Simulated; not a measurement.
**TaN: one change and its effect**

System: TaN (2 atoms in the cell).
Method of the first run: DFT, LDA, PAW with the program's default frozen-core files, scalar-relativistic, no spin polarisation.

The structure derives from a Materials Project entry. Text and figures count atoms from 1; the logs count them from 0 in places.

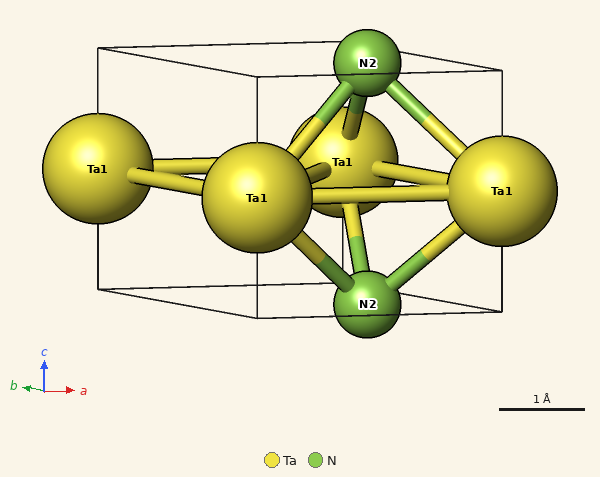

Figure 1. The input geometry (ball-and-stick view of the cell of the calculation, seen at an oblique angle; atoms are numbered from 1 in the order of the input).

Input file, the first run:
```yaml
crystal:
  lattice:
    - [2.9399421781, 0.0, 0.0]
    - [-1.4699710891, 2.5460646119, 0.0]
    - [0.0, 0.0, 2.89017508]
  atoms:
    - { symbol: Ta, position: [0.0, 0.0, 0.5] }
    - { symbol: "N", position: [0.6666666667, 0.3333333333, 0.0] }
kpoints:
  mp_grid: { grid: [13, 13, 11] }
  band_path:
    path:
      - [0.0, 0.0, 0.0]
      - [0.5, 0.0, 0.0]
      - [0.3333333333, 0.3333333333, 0.0]
      - [0.0, 0.0, 0.0]
      - [0.0, 0.0, 0.5]
      - [0.5, 0.0, 0.5]
      - [0.3333333333, 0.3333333333, 0.5]
      - [0.0, 0.0, 0.5]
      - [0.5, 0.0, 0.5]
    npoints: 5
scf:
  occupations: { method: fermi_dirac, width: 0.05 }
hamiltonian:
  xc: lda
  pseudopotentials: { kind: paw }
output:
  forces: true
  stress: true
  eigenvalues: true
  efg: { contact_densities: true }
```

Launched with:
```bash
dft run input.yaml --threads 1 --pin off --max-ram 2048MiB --backend cpu --events-out ev --progress --plain --runs-dir out
```

Hardware: 1 thread of Arm Neoverse V1, 24 GiB of memory available, shared host.

Output, shortened to warnings, some set-up lines, iterations and results (the first run):
```
Basis set: ecut = 420 eV, 405 PW (Γ)
Symmetry: 12 space group operations
k-points: 126 of 1859 (time reversal used)
Initial density: superposition of atomic densities (neutral atoms: chi_scale 0, normalization atom), corrected by the library's trained network
[...]
SCF iter   1: F=—  HF=-10059.254472 eV  |F-HF|=—  |Δ(HF+E_count)|=         —  Δρ=1.52e-2  dr2=5.24e-2  ethr=1.77e-3  ⟨swp⟩=6.1  Hψ=8472  notcnv=0
SCF iter   2: F=—  HF=-10059.249118 eV  |F-HF|=—  |Δ(HF+E_count)|=   5.35e-3  Δρ=9.94e-3  dr2=2.58e-2  ethr=2.91e-4  ⟨swp⟩=1.0  Hψ=2646  notcnv=0
SCF iter   3: F=—  HF=-10059.243101 eV  |F-HF|=—  |Δ(HF+E_count)|=   6.02e-3  Δρ=1.27e-3  dr2=1.70e-4  ethr=1.43e-4  ⟨swp⟩=2.2  Hψ=2618  notcnv=0
SCF iter   4: F=—  HF=-10059.243028 eV  |F-HF|=—  |Δ(HF+E_count)|=   7.37e-5  Δρ=2.69e-4  dr2=8.14e-6  ethr=9.45e-7  ⟨swp⟩=2.1  Hψ=2677  notcnv=0
SCF iter   5: F=—  HF=-10059.243022 eV  |F-HF|=—  |Δ(HF+E_count)|=   5.50e-6  Δρ=2.47e-5  dr2=6.13e-8  ethr=4.52e-8  ⟨swp⟩=3.0  Hψ=2657  notcnv=0
SCF iter   6: F=-10059.243022 eV  HF=-10059.243022 eV  |F-HF|=1.27e-11  |Δ(HF+E_count)|=   2.09e-8  Δρ=3.91e-6  dr2=1.01e-9  ethr=3.40e-10  ⟨swp⟩=2.7  Hψ=6122  notcnv=0
SCF 1 converged in 6 iterations: F = -10059.243022 eV  dr2 = 1.01e-9
NSCF: frozen V_eff on 41 k-points
SCF converged after 6 iterations
Free energy (F): -10059.243022 eV
Harris-Foulkes:  -10059.243022 eV  (|F-HF|=1.27e-11)
Internal energy: -10059.242321 eV  (E = F + TS)
E sigma→0 (E₀):  -10059.242671 eV
Entropy (-TS):   -0.000701 eV (-0.351 meV/atom)
Fermi energy:    19.780595 eV
--- Per-component energies (eV) ---
  E_band       = -59.192996
  E_kinetic    = 498.733639
  E_local      = -612.108382  (includes V_loc(G=0)·N_el)
  E_nonlocal   = 66.669199
  E_hartree    = 203.939787
  E_xc         = -277.603585
  E_vxc        = -281.724550  (∫ρ·V_xc dr)
  E_paw        = -8267.231995  (= ΣΔE_a)
  E_vpaw       = -138.642417  (= ΣTr[D̂ρ^β])
  E_aug_tail   = 0.000194  (compensation charges beyond the density's cutoff)
  E_ewald      = -1671.980123
  E_core_change = 0.338947  (= ΣΔE_core)
  E_smearing   = -0.000701  (= −TS)
  E_closure    = 0.000000  (closes the sum)
  Σ components = -10059.243022   (vs F -10059.243022, Δ=0.00e0)
--- Forces (eV/Å), atoms counted from 1 ---
  atom   1  Ta     0.00000000    -0.00000000    -0.00000000
  atom   2  N      0.00000000    -0.00000000    -0.00000000
  max |Σ_I F_I| component: 2.22e-16 eV/Å
--- Stress (GPa, compression-positive) ---
      -11.934942       0.000000       0.000000
        0.000000     -11.934942       0.000000
        0.000000       0.000000     -14.712997
  P = ⅓ Tr σ = -12.8610 GPa (-128.610 kbar)
--- PAW observables at the nuclei: V_zz in 10²¹ V/m², potentials from the cell's mean, atoms counted from 1 ---
  atom   1  Ta V_zz =    +5.234067   η = 0.0000   by run symmetry: allowed
            electrostatic potential = -14501.110089 V   contact ρ = 8123651.207747 e/Å³
  atom   2  N  V_zz =    +0.093817   η = 0.0000   by run symmetry: allowed
            electrostatic potential = -529.066214 V   contact ρ = 1390.388498 e/Å³
```

For the second run the input was changed thus:
```diff
-  xc: lda
+  xc: pbe
```

What does this change do to the results?

The total energies belong to different methods, so their difference says nothing on which is more stable or more accurate. The pressure goes from −12.86 to 3.29 GPa. The functional changes from LDA to PBE. Along LDA, PBEsol, PBE and RPBE the binding weakens and the preferred volume grows, so the same cell is under more pressure with the later ones. The number of SCF iterations is the same.

Output, shortened to warnings, some set-up lines, iterations and results (the second run):
```
Basis set: ecut = 420 eV, 405 PW (Γ), exchange–correlation on 40×40×40 points (8 copies of the dense FFT grid, shifted against one another)
Symmetry: 12 space group operations
k-points: 126 of 1859 (time reversal used)
Initial density: superposition of atomic densities (neutral atoms: chi_scale 0, normalization atom), corrected by the library's trained network
[...]
SCF iter   1: F=—  HF=-10318.525496 eV  |F-HF|=—  |Δ(HF+E_count)|=         —  Δρ=7.90e-3  dr2=5.81e-3  ethr=1.77e-3  ⟨swp⟩=6.0  Hψ=8373  notcnv=0
SCF iter   2: F=—  HF=-10318.526916 eV  |F-HF|=—  |Δ(HF+E_count)|=   1.42e-3  Δρ=4.86e-3  dr2=2.83e-3  ethr=3.23e-5  ⟨swp⟩=2.0  Hψ=3000  notcnv=0
SCF iter   3: F=—  HF=-10318.527265 eV  |F-HF|=—  |Δ(HF+E_count)|=   3.50e-4  Δρ=7.73e-4  dr2=4.88e-5  ethr=1.57e-5  ⟨swp⟩=2.3  Hψ=2466  notcnv=0
SCF iter   4: F=—  HF=-10318.527269 eV  |F-HF|=—  |Δ(HF+E_count)|=   4.26e-6  Δρ=1.18e-4  dr2=1.96e-6  ethr=2.71e-7  ⟨swp⟩=2.0  Hψ=2737  notcnv=0
SCF iter   5: F=-10318.527269 eV  HF=-10318.527269 eV  |F-HF|=3.48e-8  |Δ(HF+E_count)|=   3.12e-7  Δρ=2.02e-5  dr2=8.13e-8  ethr=1.09e-8  ⟨swp⟩=2.2  Hψ=2256  notcnv=0
SCF iter   6: F=-10318.527269 eV  HF=-10318.527269 eV  |F-HF|=4.07e-10  |Δ(HF+E_count)|=  9.40e-10  Δρ=4.64e-6  dr2=2.38e-9  ethr=4.52e-10  ⟨swp⟩=2.7  Hψ=5920  notcnv=0
SCF 1 converged in 6 iterations: F = -10318.527269 eV  dr2 = 2.38e-9
NSCF: frozen V_eff on 41 k-points
SCF converged after 6 iterations
Free energy (F): -10318.527269 eV
Harris-Foulkes:  -10318.527269 eV  (|F-HF|=4.07e-10)
Internal energy: -10318.526681 eV  (E = F + TS)
E sigma→0 (E₀):  -10318.526975 eV
Entropy (-TS):   -0.000588 eV (-0.294 meV/atom)
Fermi energy:    20.181443 eV
--- Per-component energies (eV) ---
  E_band       = -53.454852
  E_kinetic    = 499.515594
  E_local      = -605.501477  (includes V_loc(G=0)·N_el)
  E_nonlocal   = 59.718390
  E_hartree    = 203.997665
  E_xc         = -280.041137
  E_vxc        = -282.491571  (∫ρ·V_xc dr)
  E_paw        = -8524.235796  (= ΣΔE_a)
  E_vpaw       = -132.690302  (= ΣTr[D̂ρ^β])
  E_aug_tail   = 0.000203  (compensation charges beyond the density's cutoff)
  E_ewald      = -1671.980123
  E_smearing   = -0.000588  (= −TS)
  E_closure    = 0.000000  (closes the sum)
  Σ components = -10318.527269   (vs F -10318.527269, Δ=0.00e0)
--- Forces (eV/Å), atoms counted from 1 ---
  atom   1  Ta     0.00000000     0.00000000    -0.00000000
  atom   2  N      0.00000000     0.00000000    -0.00000000
  max |Σ_I F_I| component: 2.59e-16 eV/Å
--- Stress (GPa, compression-positive) ---
        3.336220       0.000000       0.000000
        0.000000       3.336220       0.000000
        0.000000       0.000000       3.197933
  P = ⅓ Tr σ = 3.2901 GPa (32.901 kbar)
--- PAW observables at the nuclei: V_zz in 10²¹ V/m², potentials from the cell's mean, atoms counted from 1 ---
  atom   1  Ta V_zz =    +5.412694   η = 0.0000   by run symmetry: allowed
            electrostatic potential = -14501.000084 V   contact ρ = 8154446.026845 e/Å³
  atom   2  N  V_zz =    +0.138464   η = 0.0000   by run symmetry: allowed
            electrostatic potential = -529.339874 V   contact ρ = 1414.082720 e/Å³
```

The two runs side by side:

| quantity | the first run | the second run |
| --- | --- | --- |
| outcome | converged | converged |
| free energy per atom (eV) | −5029.6215 | −5159.2636 |
| pressure (GPa) | −12.86 | 3.29 |
| largest force (eV/Å) | 0.000 | 0.000 |
| SCF iterations | 6 | 6 |
| irreducible k-points | 126 | 126 |
| plane waves at Γ | 405 | 405 |
| wall time (shared host) | 6.3 s | 6.6 s |

For both runs: Warnings: the field gradients leave out spin–orbit coupling. Spin–orbit coupling is left out, which matters for Ta. For the first run: The cell is under a tension of 12.9 GPa at this level, so it is not at its volume of zero pressure.
